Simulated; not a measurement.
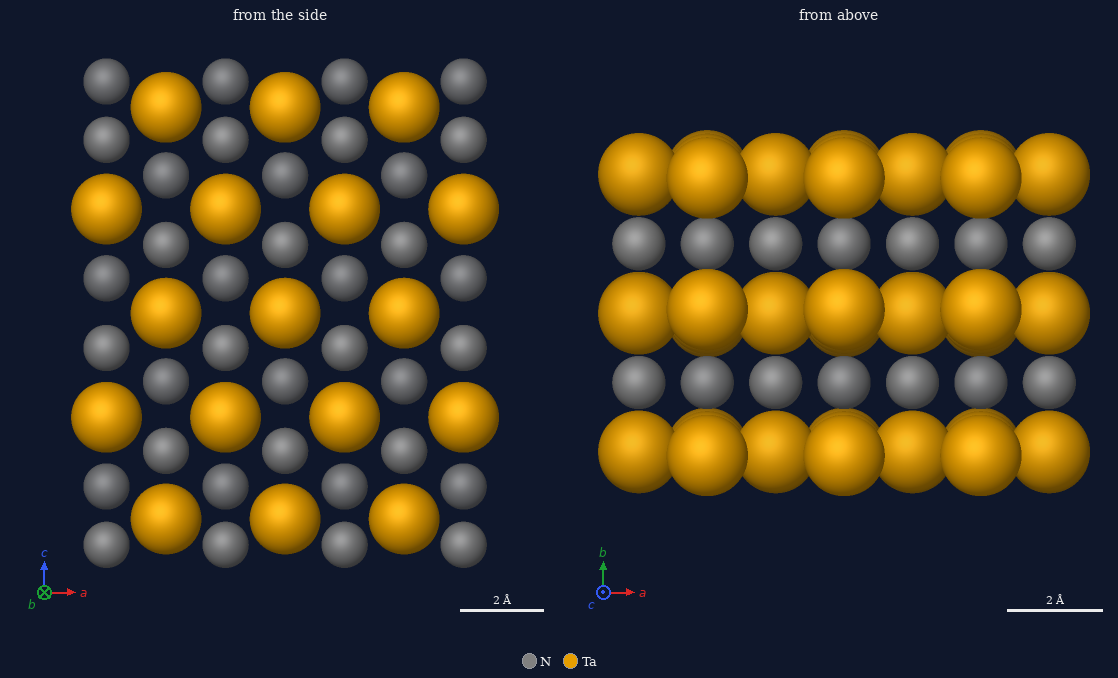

A spheres-only picture of a periodic slab, seen from the side and from above. The surface normal points up in side views; the vacuum is left out. 3×1 cells are drawn in the plane, with atoms at the edges repeated.

The cell holds 10 Ta, 10 N. The slab was cut from bulk TaN (P6_3/mmc).

What is exposed at the top and at the bottom?

The top face ends in N, the bottom face in N. The two faces are alike.

What is the thickness of the slab?

About 11 Å from the lowest to the highest atom.

Which lattice plane is parallel to the surface?

(1 0 0).

Electronic-structure method: DFT PBEsol, scalar-relativistic, plane waves, PAW. Parameters: E_cut = 420 eV, k-point mesh 12×6×1, Gaussian smearing of 0.1 eV, no spin polarisation.

What is the work function on either side?

4.47 eV on both faces.

It goes back to a structure as deposited in the Crystallography Open Database, from which, or from its relaxed cell, a slab was cut. The atoms were relaxed in a fixed cell with the program, DFT PBEsol, scalar-relativistic, plane waves, PAW.

Timing: the PBEsol relaxation behind this (20 atoms in its input) took 8.3 min on 2 threads of Intel Xeon Platinum 8259CL (Skylake/Cascade Lake), with a peak memory of 1.5 GiB. The host was shared, and the program was a development build.
